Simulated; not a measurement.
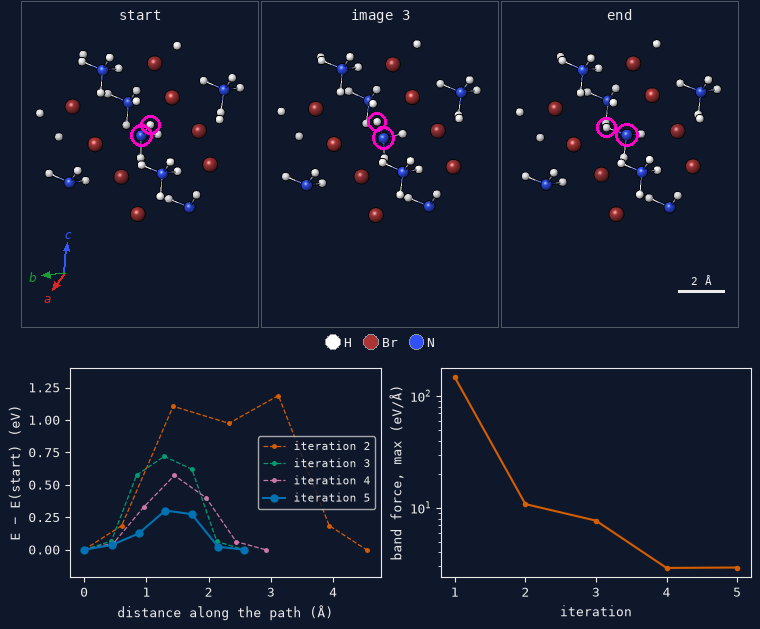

A search for the minimum-energy path of a defect cell of composition H15Br4N4 (cell charge −1) with an H vacancy (23 atoms in the cell) by the nudged elastic band. Images are numbered from 0 (start) to 6 (end). The plot follows the band through its iterations. A ball-and-stick model of the atoms within 4.9 Å of the middle of the path, seen from a free direction. The atoms that move most are ringed. Bonds to atoms that aren't drawn are left out.

Method: DFT PBE+D3(BJ), scalar-relativistic, plane waves, PAW. Settings: plane-wave cutoff 420 eV; k-point mesh 4 × 4 × 4; Gaussian smearing 0.05 eV; 5 movable images; climbing image; force threshold 0.05 eV/Å; iteration limit 5.

Q: Did the band converge, and can the barrier be trusted?

A: The result isn't final. The band hadn't converged when the run stopped after 5 iterations. The largest component of the band force went from 150 to 2.9 eV/Å. The barrier read from it is provisional: over the last two iterations the highest image moved from 0.72 eV to 0.30 eV. The first iteration put the highest image at 19.45 eV. The two ends have the same energy, and the highest point, image 3, lies 0.30 eV above the start.

Limits of the set-up: the periodic images lie only 6.9 Å apart, so the values are limited by the cell's size; the cell is charged, on a uniform background, and energies carry no finite-size correction.

Run time: the PBE+D3(BJ) path search behind this (23 atoms in its input) lasted 6.1 min of wall time on 4 threads of Arm Neoverse V2. The command was `dft run input.yaml --threads 4 --pin off --max-ram 9216MiB --backend cpu --events-out ev --progress --plain --runs-dir out`. The host was shared, and the program was a development build.
